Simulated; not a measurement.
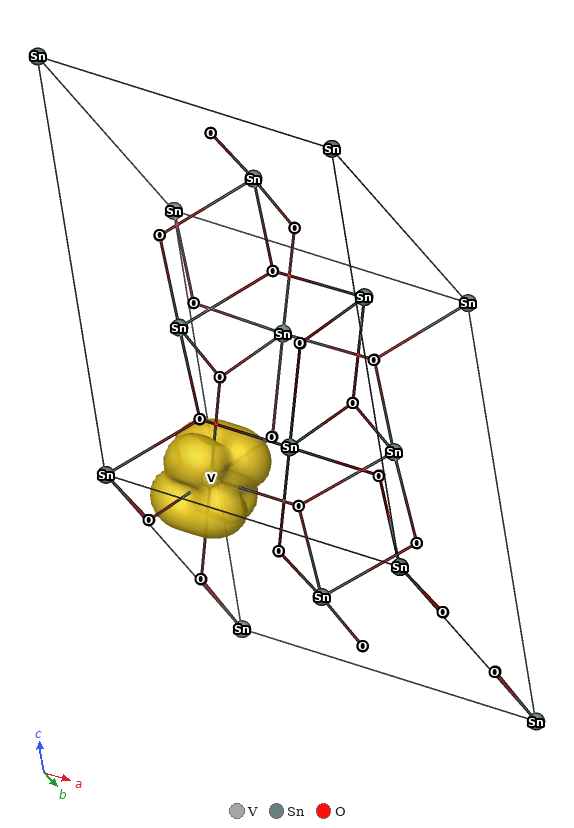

VSn7O16 (cell charge −1, with a compensating background) (cell with a defect). Isosurfaces of the spin density (up minus down) at +0.06 (yellow) and −0.06 e/Å³ (cyan), seen at an oblique angle. Sticks mark near contacts.

Spin-polarised.

Method: DFT PBE, scalar-relativistic, plane waves, PAW.

In a PAW calculation such maps are meaningful between the atoms, not at the nuclei.

Question: Where is the spin, and how is it ordered?

Answer: The largest spin moments sit on V: +1.4 μB in one cell of 24 atoms: a single local moment. The cell of the calculation (24 atoms) carries 1.9 μB of net spin moment.
